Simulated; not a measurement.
# Single-point calculation, with input and output: Fe$_{3}$Co$_{3}$H (part 2 of 2)

The same run, continued: Fe$_{3}$Co$_{3}$H (slab, 7 atoms in the cell); DFT PBEsol, scalar-relativistic, plane waves, PAW, spin-polarised; cutoff 420 eV, 10×10×1 k-mesh, Gaussian smearing of 0.1 eV, collinear spins. The structure derives from an entry of the Crystallography Open Database. It belongs to a series of runs on one base structure; here: H lifted by +0.30 A from its best place.

Geometry of the input (Å; fractional positions):
```
2.8004  0.0000  0.0000
0.0000  2.8004  0.0000
0.0000  0.0000  26.0010
Fe 0.5000  0.5000  0.3269
Co 0.0000  0.0000  0.3808
Fe 0.5000  0.5000  0.4346
Co 0.0000  0.0000  0.4875
Fe 0.5000  0.5000  0.5438
Co 0.0000  0.0000  0.5915
H  0.3333  0.3333  0.6329
```

Output, continued
```
--- Per-component energies (eV) ---
  E_band       = -2918.455126
  E_kinetic    = 2417.823146
  E_local      = -245100.287593  (includes V_loc(G=0)·N_el)
  E_nonlocal   = 2040.047139
  E_hartree    = 120581.602565
  E_xc         = -828.146719
  E_vxc        = -1072.262137  (∫ρ·V_xc dr)
  E_paw        = -8460.137197  (= ΣΔE_a)
  E_vpaw       = -2365.011500  (= ΣTr[D̂ρ^β])
  E_aug_tail   = 0.001925  (compensation charges beyond the density's cutoff)
  E_efield     = 0.001166  (sawtooth field / dipole correction)
  E_vefield    = -1.960523  (∫n·V_field dr)
  E_ewald      = 100709.423281
  E_core_change = 1.102863  (= ΣΔE_core)
  E_smearing   = -0.023636  (= −TS)
  E_closure    = 0.000000  (closes the sum)
  Σ components = -28638.593060   (vs F -28638.593060, Δ=0.00e0)
--- Forces (eV/Å), atoms counted from 1 ---
  atom   1  Fe     0.00090183     0.00090183     0.32033620
  atom   2  Co    -0.00172609    -0.00172609    -0.43187365
  atom   3  Fe    -0.00512282    -0.00512282     0.13683958
  atom   4  Co    -0.01886387    -0.01886387     0.12123772
  atom   5  Fe    -0.13004356    -0.13004356    -0.26479562
  atom   6  Co     0.25164296     0.25164296     1.14134867
  atom   7  H     -0.09679460    -0.09679460    -1.02307173
  max |Σ_I F_I| component: 2.12e-5 eV/Å
--- Stress (GPa, compression-positive) ---
       -2.744952       0.398313       0.103690
        0.398313      -2.744952       0.103690
        0.103690       0.103690      -1.176369
  P = ⅓ Tr σ = -2.2221 GPa (-22.221 kbar)
--- Band table (eV; the first three rows and the last of 62) ---
  k-point 0 ↑: bands = ["-92.9053", "-92.8120", "-92.3225", "-85.3601", "-85.3347", "-85.2349", "-56.3113", "-56.3106", "-56.2462", "-56.2140", "-56.1893", "-56.1783", "-55.7703", "-55.7234", "-55.6788", "-51.6464", "-51.5250", "-51.5018", "-51.4943", "-51.4465", "-51.4171", "-51.4117", "-51.3544", "-51.3481", "-5.7903", "-4.7076", "-3.2381", "-2.2007", "-2.1657", "-2.0952", "-1.6779", "-1.6397", "-0.8720", "0.1437", "0.1453", "0.1584", "0.2356", "0.2962", "0.3074", "0.3498", "0.5635", "0.5721", "0.6040", "0.9119", "1.0120", "1.0574", "1.0994", "1.1023", "1.3657", "1.4966", "1.7186", "1.7507", "1.7717", "2.0375", "2.2486", "2.3320", "2.3525", "2.6708", "3.6186", "5.8369", "7.2138", "8.0925", "8.2619", "9.4634", "9.5669", "10.9960", "11.8711", "12.8553", "13.1793", "13.6216"]
  k-point 1 ↑: bands = ["-92.9050", "-92.8116", "-92.3221", "-85.3595", "-85.3342", "-85.2343", "-56.3156", "-56.3104", "-56.2461", "-56.2135", "-56.1920", "-56.1798", "-55.7702", "-55.7255", "-55.6807", "-51.6456", "-51.5241", "-51.5065", "-51.4961", "-51.4458", "-51.4220", "-51.4130", "-51.3591", "-51.3499", "-5.5839", "-4.5206", "-3.1051", "-2.1241", "-2.0739", "-2.0223", "-1.6321", "-1.5393", "-0.8573", "-0.0434", "0.0304", "0.0406", "0.1182", "0.2928", "0.3575", "0.3689", "0.4315", "0.6836", "0.7494", "0.8347", "0.9828", "1.0611", "1.1736", "1.3391", "1.3962", "1.4658", "1.5020", "1.7083", "1.9802", "2.0632", "2.1662", "2.2320", "2.4351", "2.6611", "3.7626", "6.0364", "7.4096", "8.2864", "8.4526", "9.6529", "9.7693", "11.1106", "11.6662", "12.0946", "12.8111", "13.4979"]
  k-point 2 ↑: bands = ["-92.9039", "-92.8106", "-92.3210", "-85.3580", "-85.3327", "-85.2328", "-56.3279", "-56.3090", "-56.2460", "-56.2125", "-56.2022", "-56.1805", "-55.7698", "-55.7325", "-55.6842", "-51.6434", "-51.5239", "-51.5211", "-51.4962", "-51.4442", "-51.4388", "-51.4125", "-51.3757", "-51.3501", "-4.9864", "-3.9931", "-2.7807", "-1.9634", "-1.9184", "-1.8113", "-1.5478", "-1.2546", "-0.6476", "-0.2692", "-0.2127", "-0.1438", "0.0378", "0.1130", "0.2593", "0.2898", "0.4796", "0.6917", "0.7876", "0.9640", "1.0994", "1.1539", "1.2061", "1.2888", "1.4456", "1.5171", "1.5463", "1.5889", "1.9509", "2.0787", "2.1819", "2.2927", "2.5181", "2.7070", "4.1574", "6.5207", "7.9579", "8.7449", "8.8878", "9.2040", "9.8521", "10.2957", "10.7547", "11.6312", "12.3931", "12.7722"]
  k-point 30 ↓: bands = ["-90.7192", "-90.6884", "-90.4754", "-82.1616", "-82.1051", "-81.9846", "-54.2146", "-54.2139", "-54.1722", "-54.1648", "-54.1589", "-54.1403", "-54.0506", "-53.9241", "-53.8985", "-48.4592", "-48.4584", "-48.4114", "-48.4066", "-48.3924", "-48.3500", "-48.2800", "-48.2572", "-48.2552", "-0.9695", "-0.8692", "-0.5352", "0.0252", "0.1585", "0.5579", "0.5589", "0.7077", "0.7102", "0.9730", "1.0121", "1.1766", "1.2392", "1.2853", "1.9640", "2.1115", "2.8699", "3.6252", "3.7887", "3.7989", "3.8501", "3.8884", "3.9588", "4.0133", "4.1393", "4.3899", "4.6035", "4.6748", "4.7947", "4.8517", "4.8951", "4.9072", "6.0907", "7.2555", "7.8131", "9.6885", "9.9514", "11.0181", "11.3038", "11.3487", "11.5156", "11.7196", "12.3279", "12.3394", "12.4291", "12.5150"]
--- Löwdin populations: 7 sites ---
  site symbol       q [e]    m [muB]
     0     Fe     15.7376     3.1134
     1     Co     16.7894     1.7936
     2     Fe     15.7653     2.8073
     3     Co     16.7686     1.7353
     4     Fe     15.7378     2.7416
     5     Co     16.6364     1.5519
     6      H      1.2288    -0.0490
  spilling = 0.013361 (of n_electrons = 100.000000)
```

File populations.tsv
```
# site	symbol	l	j	q_up	q_dn
# orbitals = lowdin
# n_electrons = 100.000000
# spilling = 0.013361
0	Fe	0_3S	-	0.996503	0.996670
0	Fe	0_4S	-	0.539826	0.466945
0	Fe	1_3P	-	2.998690	2.997797
0	Fe	2_3D	-	4.890445	1.850691
1	Co	0_3S	-	0.993494	0.993239
1	Co	0_4S	-	0.479052	0.491162
1	Co	1_3P	-	2.999015	2.998082
1	Co	2_3D	-	4.819927	3.015389
2	Fe	0_3S	-	0.992994	0.993418
2	Fe	0_4S	-	0.481182	0.485170
2	Fe	1_3P	-	2.998621	2.998285
2	Fe	2_3D	-	4.813514	2.002104
3	Co	0_3S	-	0.993214	0.993232
3	Co	0_4S	-	0.464648	0.485610
3	Co	1_3P	-	2.998808	2.998057
3	Co	2_3D	-	4.795276	3.039783
4	Fe	0_3S	-	0.992255	0.992586
4	Fe	0_4S	-	0.466130	0.471455
4	Fe	1_3P	-	2.998167	2.997879
4	Fe	2_3D	-	4.783166	2.036180
5	Co	0_3S	-	0.993884	0.993947
5	Co	0_4S	-	0.391841	0.408462
5	Co	1_3P	-	2.998450	2.997833
5	Co	2_3D	-	4.709981	3.142001
6	H	0_1S	-	0.589884	0.638910
```

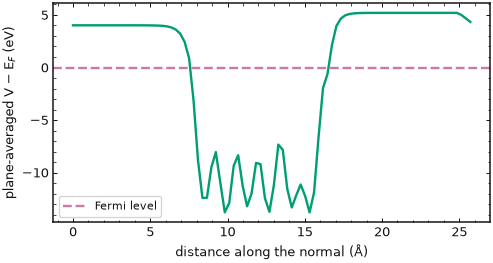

*Plane average of the electrostatic potential energy of an electron across the cell, from the Fermi level.*

The vacuum level lies 5.20 eV above the Fermi level on the upper side and 4.02 eV on the lower.

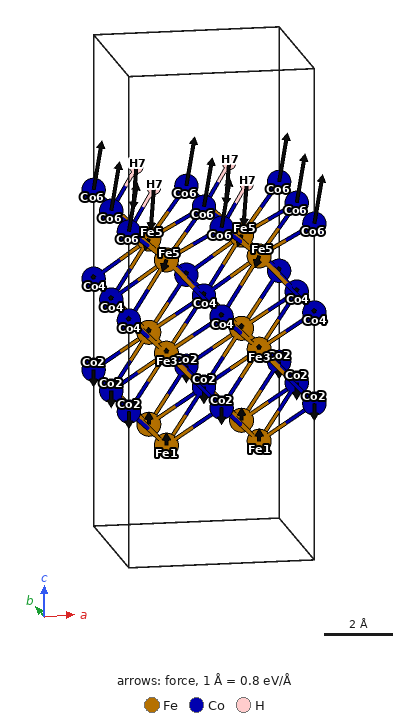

*Forces on the atoms as black arrows (ball-and-stick view of the 2 × 2 repeat of the cell, with the vacuum cut short, seen slightly off an axis; atoms are numbered from 1 in the order of the input).*

The largest act on Co6 (1.20 eV/Å); H7 (1.03 eV/Å); Co2 (0.43 eV/Å). The geometry is not a stationary point of this energy.

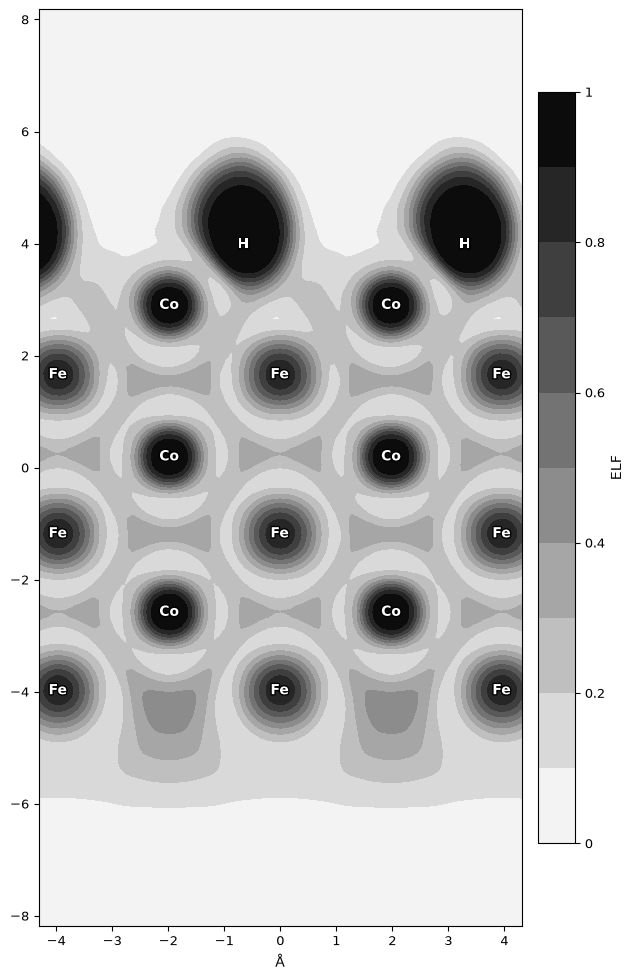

*ELF on the (11̄0) plane of the calculation cell, a cut from vacuum to vacuum.*

Co–H (1.70 Å): the ELF climbs to about 1 towards the hydrogen, as it does in any bond to H. Fe–Co (2.34 Å): the ELF is about 0.25 at the midpoint (no localised pair between them). Fe–Co (2.41 Å): the ELF is about 0.25 at the midpoint; no localised pair between them. Fe–Co (2.46 Å): the ELF is about 0.25 at the midpoint; no shared electron pair. The strong features right at Fe and Co lie inside the PAW spheres (semicore, d or f shells) and say nothing about bonding. The plotted fields are those of the smooth pseudo-waves, so they aren't physical inside the PAW spheres.

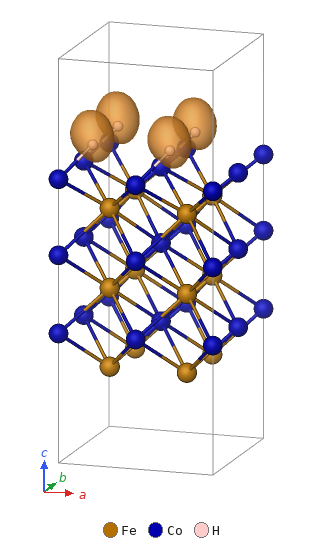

*Isosurface of the electron localisation function at 0.75 (orange), seen slightly off an axis. Core shells and regions of very low density are left out. Sticks mark near contacts.*

Profiles from the grid: Co–H (1.70 Å): the ELF climbs to about 1 towards the hydrogen. Fe–Co (2.34 Å): the ELF is about 0.25 at the midpoint; no localised pair between them.

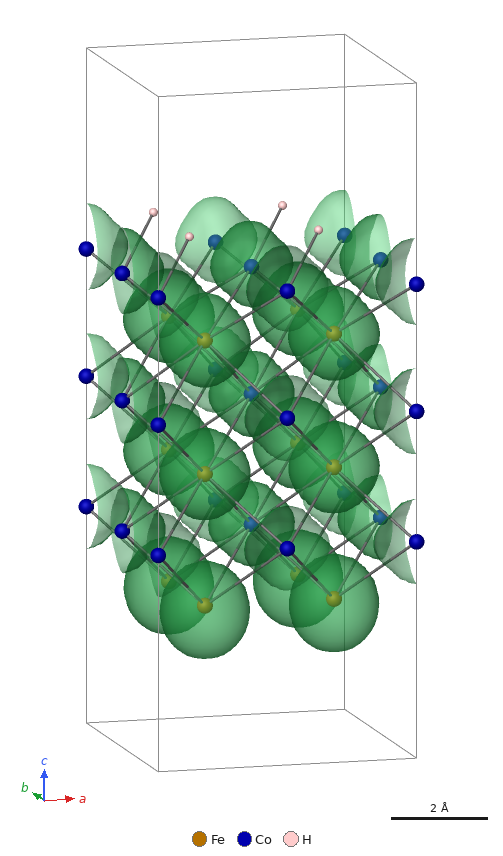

*Isosurface of the spin density (up minus down) at +0.1 e/Å³ (green), seen slightly off an axis. Sticks mark near contacts.*

The cell of the calculation (7 atoms) carries 13.4 μB net.

Results in brief

| quantity | value |
| --- | --- |
| outcome | converged |
| electrons treated | 100 |
| free energy | −28638.5931 eV |
| work function, top face | 5.20 eV |
| work function, bottom face | 4.02 eV |
| Fermi energy | 3.225 eV |
| gap on the k-point mesh | none (metallic) |
| net moment of the cell | 13.38 μB |
| integrated absolute moment | 14.03 μB |
| work function (upper face) | 5.20 eV |
| largest force (length of the vector) | 1.196 eV/Å |
| wall time | 50 s (CPU time 3.3 min) |
| peak memory | 1.1 GiB |

Warnings of the run: the exchange-correlation potential is rough where the density is thin.

Hardware used: 4 threads of Arm Neoverse V2. The host was shared with other jobs. The program was a development build.
